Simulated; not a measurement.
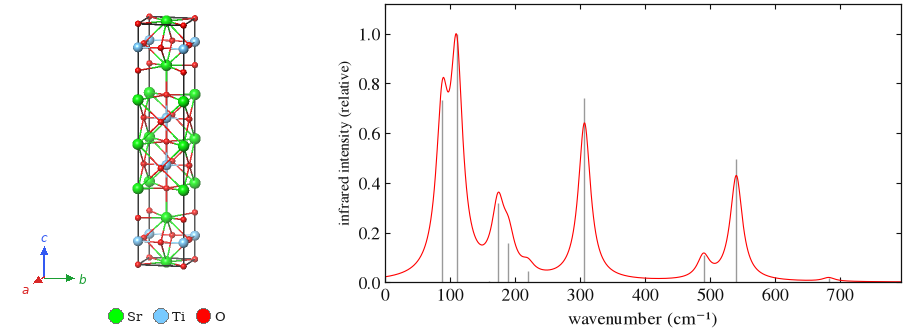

Plotted: infrared spectrum of the zone-centre phonons for Sr₃Ti₂O₇, space group I4/mmm (No. 139). Lines are broadened by Lorentzians of 23 cm⁻¹ full width; the spectrum is scaled to its strongest line. These are zero-field (TO) frequencies; inactive modes don't show. The conventional cell is drawn beside the plot.

Structure:
```xyz
12
Lattice="-1.9429 1.9429 10.1058 1.9429 -1.9429 10.1058 1.9429 1.9429 -10.1058" Properties=species:S:1:pos:R:3 pbc="T T T"
Sr    0.0000    0.0000    6.3822
Sr    0.0000    0.0000   10.1058
Sr    0.0000    0.0000   13.8294
Ti    0.0000    0.0000    1.9769
Ti    0.0000    0.0000   18.2347
O     1.9429    0.0000    8.1604
O     0.0000    0.0000   16.2881
O     0.0000    0.0000    0.0000
O     1.9429    0.0000    1.9455
O     0.0000    1.9429    1.9455
O     0.0000    1.9429    8.1604
O     0.0000    0.0000    3.9236
```

Computed with an electronic-structure code: perturbation theory at the zone centre of a relaxed insulator, optical modes (intensities summed over a level), dielectric tensors and Born charges, a negative frequency is imaginary, spin-unpolarised plane waves. Level: PBEsol.

periodic directions 3; potentials PAW; wave cutoff 420 eV; k mesh 8×8×8.

### Which are the strongest infrared lines?

The strongest infrared line is at 110.4 cm⁻¹, followed by 307.1 (74 % of it), 88.5 (73 % of it) and 540.6 (50 % of it).

Limits of the calculation: empty bands loosely converged; reference bands not vouched for.

Cost: the PBEsol phonon run behind this took 4.8 min of wall time on one NVIDIA H100 GPU, with 2 threads of AMD EPYC 7R13 (Zen 3). The host was shared, and the program was a development build.
